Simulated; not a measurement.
## Electronic structure of SrTi4Cd3O12 in real space

The calculation's input:

```
crystal:
  lattice:
    - [3.84966084, 0.0, 0.0]
    - [0.0, 3.84966084, 0.0]
    - [0.0, 0.0, 15.3986433599]
  atoms:
    - { symbol: Sr, position: [0.5, 0.5, 0.125] }
    - { symbol: Ti, position: [0.0, 0.0, 0.0] }
    - { symbol: O, position: [0.5, 0.0, 0.0] }
    - { symbol: O, position: [0.0, 0.5, 0.0] }
    - { symbol: O, position: [0.0, 0.0, 0.125] }
    - { symbol: Cd, position: [0.5, 0.5, 0.375] }
    - { symbol: Ti, position: [0.0, 0.0, 0.25] }
    - { symbol: O, position: [0.5, 0.0, 0.25] }
    - { symbol: O, position: [0.0, 0.5, 0.25] }
    - { symbol: O, position: [0.0, 0.0, 0.375] }
    - { symbol: Cd, position: [0.5, 0.5, 0.625] }
    - { symbol: Ti, position: [0.0, 0.0, 0.5] }
    - { symbol: O, position: [0.5, 0.0, 0.5] }
    - { symbol: O, position: [0.0, 0.5, 0.5] }
    - { symbol: O, position: [0.0, 0.0, 0.625] }
    - { symbol: Cd, position: [0.5, 0.5, 0.875] }
    - { symbol: Ti, position: [0.0, 0.0, 0.75] }
    - { symbol: O, position: [0.5, 0.0, 0.75] }
    - { symbol: O, position: [0.0, 0.5, 0.75] }
    - { symbol: O, position: [0.0, 0.0, 0.875] }
basis:
  ecutwfc: 420
kpoints:
  mp_grid: { grid: [10, 10, 4] }
hamiltonian:
  xc: pbesol
scf:
  occupations: { method: gaussian, width: 0.1 }
output:
  forces: true
  stress: true
  eigenvalues: true
  populations: true
  write_density: true
  write_potential: true
  elf: true
  volumetric_format: npy
relax:
  adjacent_minimum: "off"
  f_tol: 0.01
  max_steps: 45
  cell: { stress_tol: 0.05 }
```

Run with:

```sh
dft run input.yaml --threads 2 --pin off --max-ram 5120MiB --backend cpu --events-out ev --progress --plain --runs-dir out
```

Below, planes, directions and counts refer to the conventional cell (a = 3.85 Å, b = 3.85 Å, c = 15.37 Å, α = 90.00°, β = 90.00°, γ = 90.00°).

The fields are those of the relaxed geometry.

Space group P4/mmm; computed without spin polarisation.

These are results of DFT PBEsol, scalar-relativistic, plane waves, PAW, not measurements.

The density is the valence pseudo-density of a PAW calculation; it isn't the true density close to the nuclei.

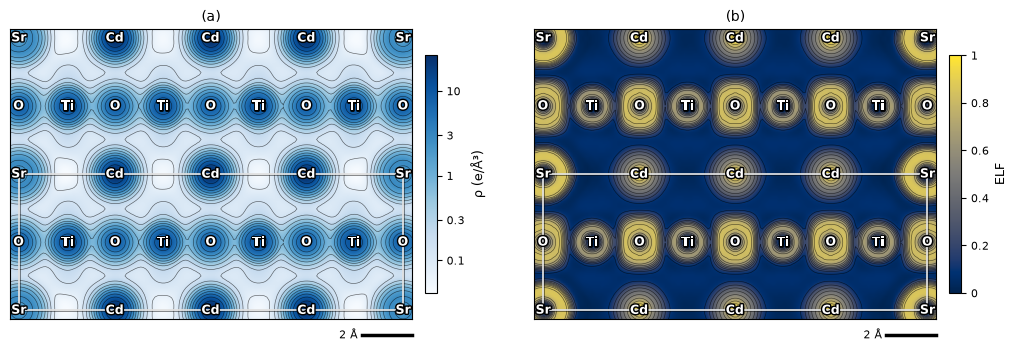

Figure 1. (a) valence pseudo-density; (b) electron localisation function on the (11̄0) plane of the conventional cell.

### Describe what can be read from this map.

- The section cuts through Sr, Ti, O and Cd sites.
- Ti–O (1.90 Å): the density is about 0.81 e/Å³ at the midpoint; the ELF peaks at about 0.85 in the valence shell of O, 0.6 Å from its nucleus, and is about 0.25 at the midpoint (no localised pair shows between them).
- Cd–O (2.72 Å): ρ at the midpoint is about 0.16 e/Å³; the ELF is about 0.05 at the midpoint; no localised pair shows between them.
- Sr–O (2.72 Å): ρ is about 0.16 e/Å³ halfway; the ELF is about 0.05 at the midpoint (a closed-shell, largely ionic contact).
- Ti–O (1.96 Å): the density is about 0.69 e/Å³ at the midpoint; the ELF peaks at about 0.85 in the valence shell of O, 0.6 Å from its nucleus, and is about 0.20 at the midpoint (no localised pair shows between them).
- Between the atoms the lowest density in this plane is 0.04 e/Å³.
- The features right at Sr, Ti and Cd lie inside the PAW spheres, where the map follows smoothed inner orbitals and isn't to be read closely.

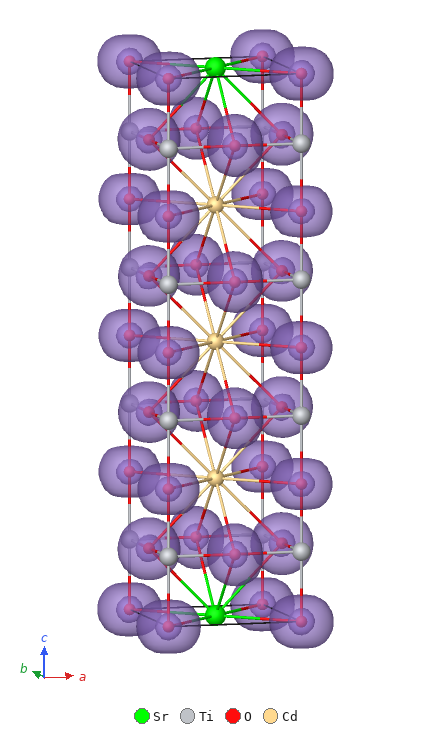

Figure 2. Isosurface of the ELF at 0.7 (purple), seen slightly off an axis. Core shells and regions of very low density are left out. Sticks mark near contacts.

### What do the ELF domains correspond to?

The surface consists of twelve regions wrapped around O (the valence shell of each), counted in one cell of 20 atoms. Regions shared between cells count once.


 Cd–O (2.70 Å): the ELF is about 0.05 at the midpoint: no shared electron pair shows on this line.

### Metal or insulator at this level of theory?

It is gapped, with a Kohn–Sham gap of 0.56 eV at the computed k-points (the band edges may lie off the mesh, which would make the gap smaller).

The PBEsol cell relaxation behind this (20 atoms in its input) took 8.9 min (wall time) on 2 threads of Intel Xeon Platinum 8259CL (Skylake/Cascade Lake), with a peak memory of 1.5 GiB. The host was shared, and the program was a development build.
